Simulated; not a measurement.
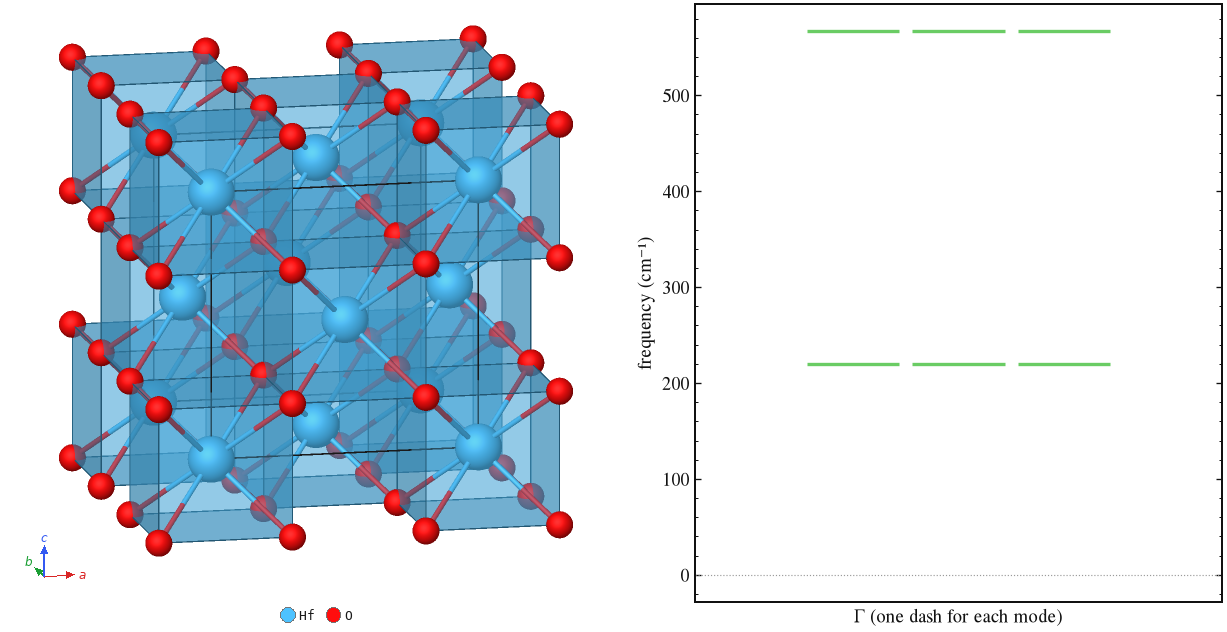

The figure shows the zone-centre optical phonon frequencies (the three acoustic modes are left out) for HfO₂, space group Fm-3m (No. 225). The conventional cell is drawn beside the plot.

Starting cell:
```
CELL_PARAMETERS angstrom
0.00000 2.54537 2.54537
2.54537 0.00000 2.54537
2.54537 2.54537 0.00000
ATOMIC_POSITIONS crystal
Hf 0.00000 0.00000 0.00000
O 0.25000 0.25000 0.25000
O 0.75000 0.75000 0.75000
```

Calculation: harmonic phonon frequencies at the zone centre with atoms at rest in the given cell, without the long-range term of polar modes, the three translations left out, imaginary frequencies are negative; plane waves with PAW datasets, Γ-centred k mesh. Level: PBE, no spin polarisation.

- wave cutoff: 420 eV
- k mesh: 8×8×8
- occupations: fixed
- pressure: 1 GPa
- phonon method: linear response

### What do the frequencies say about stability?

No frequency is imaginary, so the structure is stable to these displacements (zone-boundary modes weren't tested here).

### What is the highest frequency?

The highest mode lies at 566.6 cm⁻¹ (without the field of polar modes).

Run time: the PBE phonon run behind this took 1.7 min of wall time on one thread of Intel Xeon at 2.5 GHz (Skylake/Cascade Lake), with a peak memory of 0.62 GiB. Launch command: `dft run input.yaml --threads 1 --pin off --max-ram 3072MiB --backend cpu --events-out ev --progress --plain --runs-dir out`. The host was shared, so the time is rough. The program was a development build.
